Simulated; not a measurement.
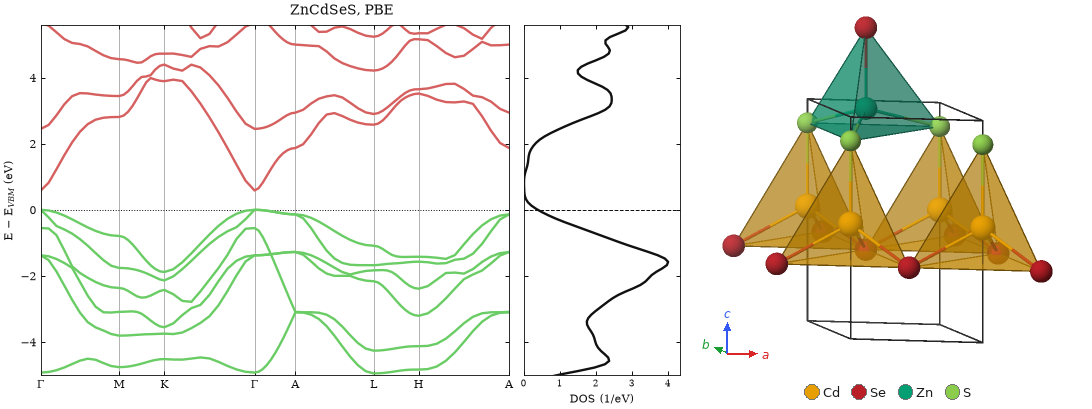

Band structure and density of states, beside the structure. Energies are counted from the top of the valence band. The path runs straight from each named point to the next. The DOS curve is built from the levels of the k mesh with Gaussians 0.55 eV wide, which also blur the band edges; ripples of that width can come from the mesh.

Structure: ZnCdSeS, space group P3m1, 4 atoms in the cell; a = 4.108 Å, c = 6.828 Å (hexagonal axes).

Method: PBE, all-electron LAPW, no spin polarisation, no spin-orbit coupling, 8×8×4 k mesh, Fermi-Dirac smearing of 0.05 eV.

**Is there a gap? Give its size, its kind and where the band edges lie.**

A semiconductor. The gap along this path is 0.58 eV and direct: both edges lie at Γ.

**Where is the tallest peak of the filled states in the window?**

Within the window shown, the tallest peak of the filled states lies 1.6 eV under the valence-band top, at about 4 states per eV and cell.

**How many bands meet at the valence-band top?**

Two bands meet at the valence-band top at Γ: it is doubly degenerate (spin aside).

Spin-orbit coupling is left out, which matters for Se. LDA, GGA and most meta-GGA functionals understate gaps. The cell comes from a database of computed structures, and whether it is the stable form of this composition wasn't checked.

Time and hardware: the PBE band structure behind this (4 atoms in its input) took 3.9 min on 2 threads of Intel Xeon at 2.5 GHz (Skylake/Cascade Lake). The command was `dft run input.yaml --threads 2 --pin off --max-ram 6144MiB --backend cpu --events-out ev --progress --plain --runs-dir out`. The host was shared, and the program was a development build.
